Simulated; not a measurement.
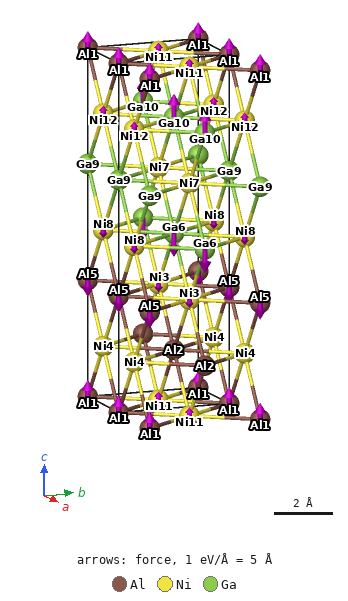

Starting geometry of a crystal of AlGaNi$_{2}$ (set up in Pmmm) with the computed forces as purple arrows. Style: ball-and-stick. Shown: the cell of the calculation, repeated 2 × 1 × 1 with one cell outlined, slightly off an axis.

Case: superlattice of 3 and 3 planes along [1 1 0].

Computed with DFT PBE, scalar-relativistic, plane waves, PAW.

Input file:
```yaml
crystal:
  lattice:
    - [2.90544161, 0.0, 0.0]
    - [0.0, 4.1089149295, 0.0]
    - [0.0, 0.0, 12.3267447884]
  atoms:
    - { symbol: Al, position: [0.0, 0.0, 0.0] }
    - { symbol: Al, position: [0.0, 0.5, 0.1666666667] }
    - { symbol: Ni, position: [0.5, 0.5, 0.3333333333] }
    - { symbol: Ni, position: [0.5, 0.0, 0.1666666667] }
    - { symbol: Al, position: [0.0, 0.0, 0.3333333333] }
    - { symbol: Ga, position: [0.0, 0.5, 0.5] }
    - { symbol: Ni, position: [0.5, 0.5, 0.6666666667] }
    - { symbol: Ni, position: [0.5, 0.0, 0.5] }
    - { symbol: Ga, position: [0.0, 0.0, 0.6666666667] }
    - { symbol: Ga, position: [0.0, 0.5, 0.8333333333] }
    - { symbol: Ni, position: [0.5, 0.5, 0.0] }
    - { symbol: Ni, position: [0.5, 1.0, 0.8333333333] }
basis:
  ecutwfc: 420
kpoints:
  mp_grid: { grid: [12, 10, 4] }
hamiltonian:
  xc: pbe
scf:
  occupations: { method: gaussian, width: 0.1 }
output:
  forces: true
  stress: true
  eigenvalues: true
  populations: true
relax:
  adjacent_minimum: "off"
  f_tol: 0.01
  max_steps: 45
  cell: { stress_tol: 0.05 }
```

Command:
```bash
dft run input.yaml --threads 2 --pin off --max-ram 5120MiB --backend cpu --events-out ev --progress --plain --runs-dir out
```

**What follows when this structure is relaxed?**

It isn't relaxed: the largest force vector, on Ga atoms, is 0.17 eV/Å. The atoms end up moving mostly along the starting forces (cosine between the two patterns 0.96). Over 4 accepted moves (5 points after the start) the energy falls by 10.2 meV per cell of the calculation. Largest force component: 0.17 eV/Å at the start, 0.002 eV/Å at the end. Pressure: −0.01 GPa at the start and 0.02 GPa at the end. At 1 point the geometry stayed and the basis and grid were re-selected for the new cell (energy shift of less than 0.05 meV per cell of the calculation at most each time). The largest moves relative to the cell, 0.030 Å, are those of Ga6 and Ga10. Ga10 goes along +c. By element the largest moves are Ga 0.030 Å, Ni 0.023 Å, Al 0.021 Å. The drawn cell changes at constant volume: a 2.905 → 2.916 Å (+0.3 %), b 4.109 → 4.099 Å (−0.2 %), c 12.327 → 12.311 Å (−0.1 %). Some distances before and after: Ga6–Ni7 2.516 → 2.541 Å, Al1–Ni4 2.516 → 2.500 Å, Ga9–Ni12 2.516 → 2.531 Å, Ga10–Ni11 2.516 → 2.511 Å. The space group stays Pmmm (No. 47). Cost: 5.2 min on 2 threads of Intel(R) Xeon(R) Platinum 8375C CPU @ 2.90GHz (Ice Lake) (shared host), peak memory 1.5 GiB.
